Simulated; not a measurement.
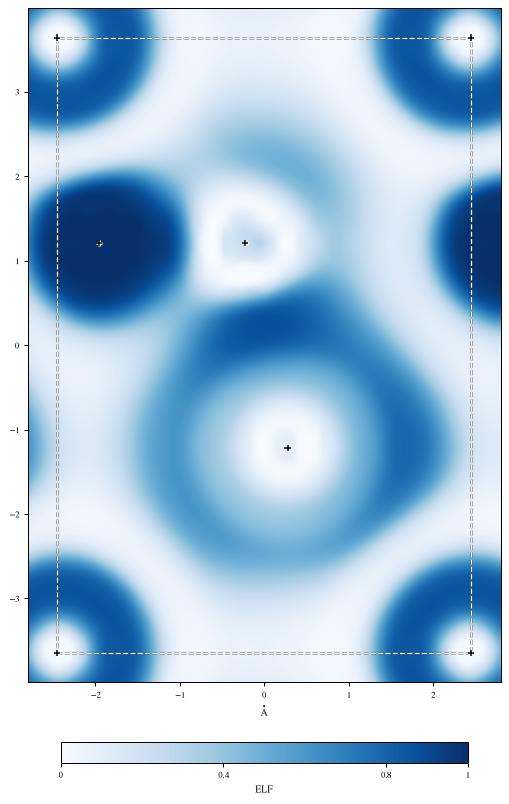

The electron localisation function on a plane through atoms (crosses mark nuclei in the plane).

Computed with Kohn-Sham DFT of a periodic cell, PBE, built-in PAW.

Candidates:
A. TaN, a = 4.48 Å, b = 4.48 Å, c = 4.48 Å, α = 90.00°, β = 90.00°, γ = 90.00°. Space group Fm-3m; a structure from a database of computed crystals, not necessarily the ambient phase; computed pressure about −13 GPa in this cell.
B. KBr, a = 6.60 Å, b = 6.60 Å, c = 6.60 Å, α = 90.00°, β = 90.00°, γ = 90.00°. Space group Fm-3m.
C. SrAlGeH, a = 4.21 Å, b = 4.21 Å, c = 4.90 Å, α = 90.00°, β = 90.00°, γ = 120.00°. Space group P3m1; a structure from a database of computed crystals, not necessarily the ambient phase; computed pressure about 3 GPa in this cell.

Which candidate gave the map?

Answer. Candidate C: SrAlGeH on the (110) plane of the conventional cell, which holds Sr, Ge, Al and H. Al–H (1.73 Å): the ELF climbs to about 1 towards the hydrogen. Sr–H (2.48 Å): the ELF climbs to about 1 towards the hydrogen: a hydride-like H with a filled shell, bound largely ionically.

Timing: 3 timed runs behind this (PBE single point; inputs of 2 to 4 atoms) took 0.52 to 2.1 s of wall time each, on 1 to 2 threads of Intel Xeon 6975P-C (Granite Rapids) or Intel Xeon at 2.3 GHz. The hosts were shared, and the program was a development build.
